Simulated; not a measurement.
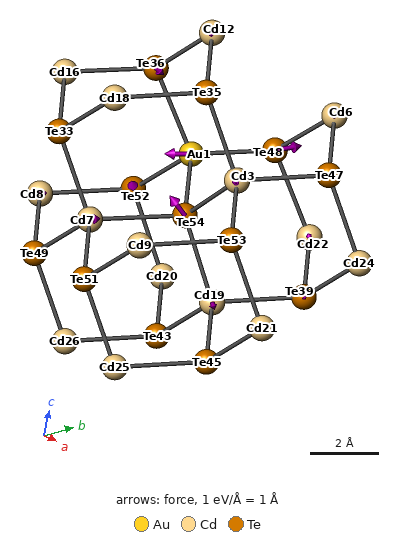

Starting geometry of a defect cell of composition Cd26Te27Au with the computed forces as purple arrows. The picture is a ball-and-stick view of the atoms within 5.8 Å of the atom that moves most (axes of the cell of the calculation, reduced to other axes), seen slightly off an axis. Lengths and directions refer to the drawn axes.

Case: Au on a Cd site (a), charge +0, atoms relaxed at the host's cell.

Computed with DFT PBE, scalar-relativistic, plane waves, PAW. Settings: plane-wave cutoff 420 eV; k-point mesh 2 × 2 × 2; occupations gaussian; smearing width 0.01 eV; collinear spin; atoms relaxed in a fixed cell; force threshold 0.025 eV/Å; at most 45 steps.

Q: Is this structure relaxed? If not, where do the atoms go?

A: It isn't relaxed: the largest force vector, on Te48, is 0.92 eV/Å. The atoms end up moving mostly along the starting forces (cosine between the two patterns 0.85). The atom that moves furthest is Te54 (0.15 Å roughly along [0 −2 3]). Largest moves by element: Te 0.15 Å, Au 0.11 Å, Cd 0.04 Å. The cell doesn't change. Some distances before and after: Au1–Te48 2.602 → 2.768 Å, Cd7–Te54 3.005 → 2.860 Å, Au1–Te52 2.902 → 2.777 Å, Au1–Te36 2.872 → 2.774 Å. Bond angles that change, for instance: Cd3–Te54–Cd7 104.0° → 107.6°, Te36–Au1–Te48 113.2° → 109.9°, Te47–Cd3–Te54 106.2° → 109.3°. Over 2 accepted moves (3 points after the start) the energy falls by 0.196 eV per cell of the calculation. The largest force component goes from 0.63 to 0.0086 eV/Å. 1 step only repeated the SCF at the same geometry.

The PBE relaxation behind this (54 atoms in its input) took 15 min of wall time on 8 threads of Intel Xeon 6975P-C (Granite Rapids), with a peak memory of 16 GiB. Launch command: `dft run input.yaml --threads 8 --pin off --max-ram 20480MiB --backend cpu --events-out ev --progress --plain --runs-dir out`. The machine was shared, so the time is rough. The program was a development build.
